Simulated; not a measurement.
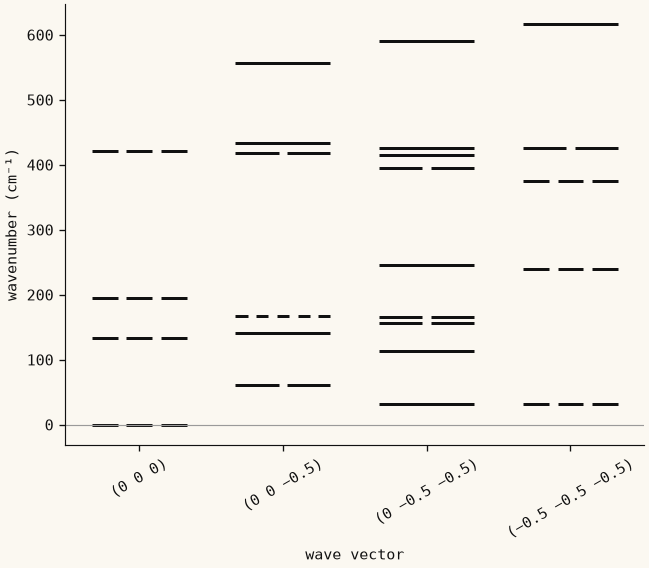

The plot gives the computed phonon frequencies at several wave vectors (in fractions of the reciprocal vectors of the given cell) for ScF₃, space group Pm-3m (No. 221). Imaginary frequencies are drawn as negative.

Structure:
```xyz
4
Lattice="4.0630 0.0000 0.0000 0.0000 4.0630 0.0000 0.0000 0.0000 4.0630" Properties=species:S:1:pos:R:3 pbc="T T T"
Sc    0.0000    0.0000    0.0000
F     2.0315    0.0000    0.0000
F     0.0000    2.0315    0.0000
F     0.0000    0.0000    2.0315
```

How it was computed, with an electronic-structure code: harmonic phonon frequencies at the irreducible points of a q mesh with atoms at rest in the given cell, q in fractions of the reciprocal cell vectors, no long-range term at q = 0, imaginary frequencies are negative, the first points where there are many; plane waves with PAW datasets. Level: PBE, no spin polarisation.

wave cutoff 420 eV; k mesh 6×6×6; occupations fixed; pressure 0 GPa; phonon method linear response; q mesh 2×2×2.

### Are there unstable modes?

No frequency is imaginary, so the structure is stable to these displacements at the wave vectors computed.

### Where does the highest mode lie?

The highest mode among the wave vectors computed lies at 616.3 cm⁻¹, at (−0.5 −0.5 −0.5) (at the zone centre itself the field of polar modes is left out).

The PBE phonon run behind this needed 2.2 min of wall time on one thread of AMD EPYC 7R43 (Zen 3), with a peak memory of 0.74 GiB. Launch command: `dft run input.yaml --threads 1 --pin off --max-ram 2560MiB --backend cpu --events-out ev --progress --plain --runs-dir out`. The host was shared, so the time is rough. The program was a development build.
